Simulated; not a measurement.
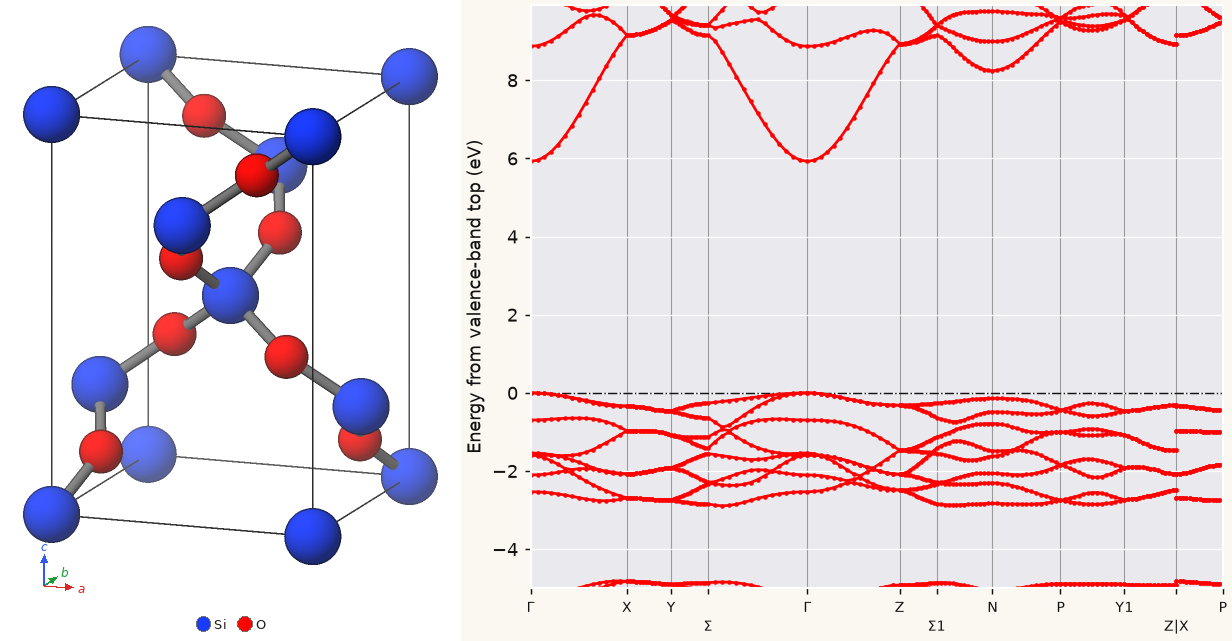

Band structure of SiO2, space group I-42d (No. 122), 6 atoms in the primitive cell (a = 4.955 Å, c = 7.311 Å (tetragonal axes)), beside the structure. Computed with an electronic-structure code: PBE, built-in PAW, no spin polarisation, no spin-orbit coupling, 8×8×8 k mesh, 420 eV cutoff. Energies are counted from the top of the valence band.

The bands leave a gap. The gap along this path is 5.92 eV and direct: both edges lie at Γ. Two bands meet at the valence-band top at Γ: it is doubly degenerate (spin aside). The top valence band spans 0.5 eV and the lowest conduction band 3.6 eV. The direct gaps are 5.92 eV at Γ, 9.25 eV at Z and 9.41 eV at Σ.

LDA, GGA and most meta-GGA functionals understate gaps. The cell is at 4 GPa in this functional. The usual form of SiO2 is α-quartz. In reduced coordinates of the cell that was run, X is (0, 0, 0.5), Y is (−0.23, 0.23, 0.5), Σ is (−0.365, 0.365, 0.365), Z is (0.5, 0.5, −0.5), Σ1 is (0.365, 0.635, −0.365), N is (0, 0.5, 0), P is (0.25, 0.25, 0.25) and Y1 is (0.5, 0.5, −0.23).

Cost: the PBE band structure behind this (6 atoms in its input) took 27 s of wall time on 2 threads of Arm Neoverse V2, with a peak memory of 0.44 GiB. Command: `dft run input.yaml --threads 2 --pin off --max-ram 5632MiB --backend cpu --events-out ev --progress --plain --runs-dir out`. The host was shared with other jobs. The program was a development build.
